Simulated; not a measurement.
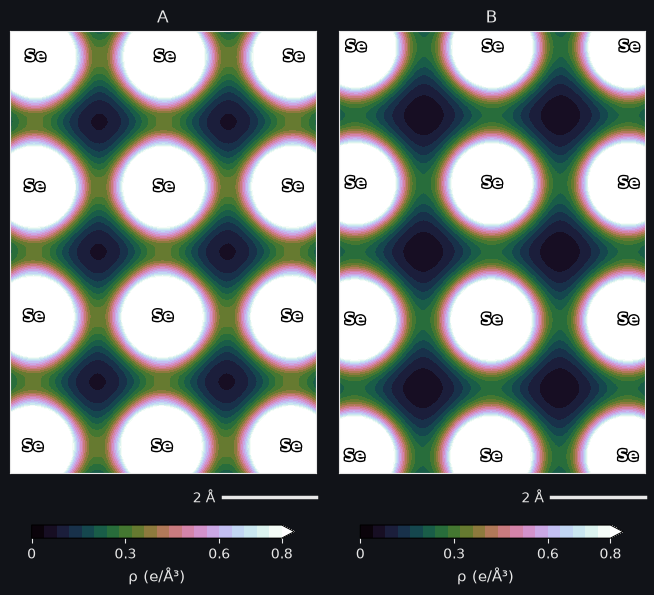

Se. The valence charge density (pseudo) of two cells that differ in size and shape, on the (010) plane of each (indices in the axes of the calculation cell), at one length scale and on one colour scale: B has 25.2 Å³ an atom and A 21.6.

Theory: DFT PBE, scalar-relativistic, plane waves, PAW.

The larger cell:

```yaml
crystal:
  lattice:
    - [2.93097, -0.01405, 0.00503]
    - [-0.01405, 2.93344, 0.00042]
    - [0.00503, 0.00042, 2.92757]
  atoms:
    - { symbol: Se, position: [0.00000, 0.00000, 0.00000] }
```

The smaller cell: a = 2.769 Å, b = 2.794 Å, c = 2.787 Å, α = 89.93°, β = 89.61°, γ = 90.53°.

Question: What does the compression do to the bonding and the properties?

Answer: From the larger cell to the smaller, one Se–Se contact goes from 2.93 to 2.79 Å, and the density at its midpoint from 0.25 to 0.33 e/Å³; the pressure goes from −6 to 3.9 GPa.

Timing: of two timed runs behind this (PBE single point), the shorter took 28 s of wall time and the longer 47 s, on one thread (processor not recorded). The program was a development build.
